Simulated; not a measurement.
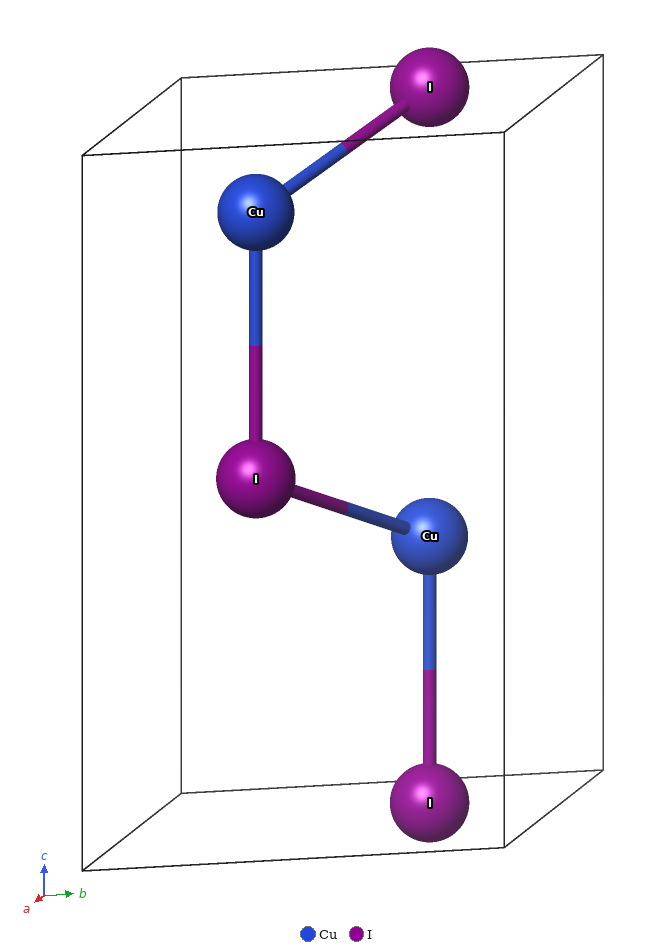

Shown here is a ball-and-stick view of the crystal, taken slightly off an axis. The lines enclose the conventional unit cell; boundary atoms appear with their images.

Cell: a = 4.247 Å, b = 4.247 Å, c = 7.000 Å, α = 90.00°, β = 90.00°, γ = 120.00°.

### Which compound is drawn?

CuI. The cell holds 2 Cu, 2 I, counting shared atoms by their share.

### Identify the space group.

P6_3mc (No. 186), with Cu on 2b and I on 2b.

### What structure family is shown?

Wurtzite.

### Describe the bonded network.

The bonds build a three-dimensional framework.

The cell started as a structure listed in the Materials Project. Earlier steps of the study may have refined or changed the cell and positions. It was run through an electronic-structure code as a DFT input.

The PBE band structure behind this (4 atoms in its input) took 15 s (wall time) on 2 threads of AMD EPYC 7R13 (Zen 3), with a peak memory of 0.52 GiB. The host was shared, and the program was a development build.
